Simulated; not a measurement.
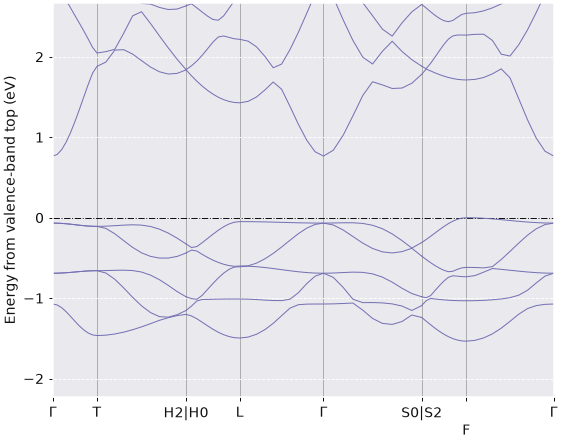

Band structure. Energies are counted from the top of the valence band.

### Which of these calculations gave it?
A. K₄HgAs₂, space group R-3m (No. 166), 7 atoms in the cell; PBE
B. CsAgCl₂, space group Cmcm, 8 atoms in the cell; r2SCAN
C. GaBO₃, space group R-3c (No. 167), 10 atoms in the cell; r2SCAN

A. A semiconductor. The gap along this path is 0.77 eV and indirect, from the valence-band top at F to the conduction-band bottom at Γ; the smallest direct gap is 0.83 eV, at Γ. The top valence level at F is a single band, not degenerate (spin aside). The top valence band spans 0.4 eV and the lowest conduction band 1.3 eV. A rhombohedral lattice: the path Γ–T–H2|H0–L–Γ–S0|S2–F–Γ runs through the special points of its Brillouin zone.

Level of theory: DFT, PBE, plane waves, PAW, no spin polarisation, 6×6×6 k mesh, Fermi-Dirac smearing of 0.02 eV.

Spin-orbit coupling is left out, which matters for Hg.

Wall-clock times: r2SCAN single point (2 runs, 8 to 10 atoms), 7.1 to 24 s each; PBE band structure (7 atoms), 16 s. They ran on 2 threads of AMD EPYC 7R13 (Zen 3). This isn't a like-for-like benchmark. The hosts were shared, so the times are rough. The program was a development build.
